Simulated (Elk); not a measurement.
System: TaRu, space group Cmmm (No. 65), 2 atoms in the primitive cell, volume scaled by a factor 1.05.

Space group Cmmm (No. 65). a = 3.362 Å, b = 4.760 Å, c = 4.231 Å, α = 90.00°, β = 90.00°, γ = 90.00°
```csv
atom,site,symmetry,x,y,z
Ta,2c,mmm,0.5000,0.0000,0.5000
Ru,2a,mmm,0.0000,0.0000,0.0000
```

Elk 11.2.3 (patched build); PBEsol, all-electron APW+lo, no spin polarisation, no spin-orbit coupling, 10×10×7 k mesh, Fermi-Dirac smearing of 0.05 eV.

Predict the main features of the band structure. The path is Γ–X–S–R–A–Z–Γ–Y–X1–A1–T–Y.

A metal: 4 bands cross the Fermi level along this path. Bands cross the Fermi level on Γ–X, X–S, S–R, R–A, A–Z, Z–Γ, Γ–Y, Y–X1, X1–A1 and T–Y, and not on A1–T. At R the nearest levels lie 0.27 eV below and 0.54 eV above the Fermi level.

Spin-orbit coupling is left out, which matters for Ta. The cell comes from a database of computed structures, and whether it is the stable form of this composition wasn't checked. Bands are joined in order of energy, so crossings between the computed points show as kinks or gaps. In reduced coordinates of the cell that was run, X is (0.375, 0.375, 0), S is (0, 0.5, 0), R is (0, 0.5, 0.5), A is (0.375, 0.375, 0.5), Z is (0, 0, 0.5), Y is (−0.5, 0.5, 0), X1 is (−0.375, 0.625, 0), A1 is (−0.375, 0.625, 0.5) and T is (−0.5, 0.5, 0.5).

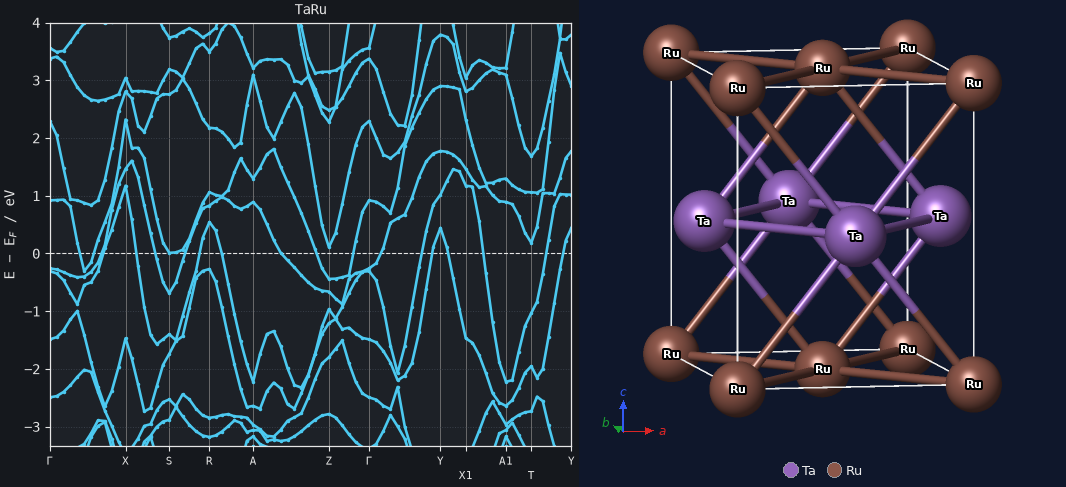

Band structure, beside the structure. Energies are counted from the Fermi level. The path runs straight from each named point to the next.

Timing: the PBEsol band structure behind this (2 atoms in its input) took 1.7 min on 2 threads of Arm Neoverse V2. Launch command: `OMP_NUM_THREADS=2 elk`. The host was shared with other jobs, which can slow a run.
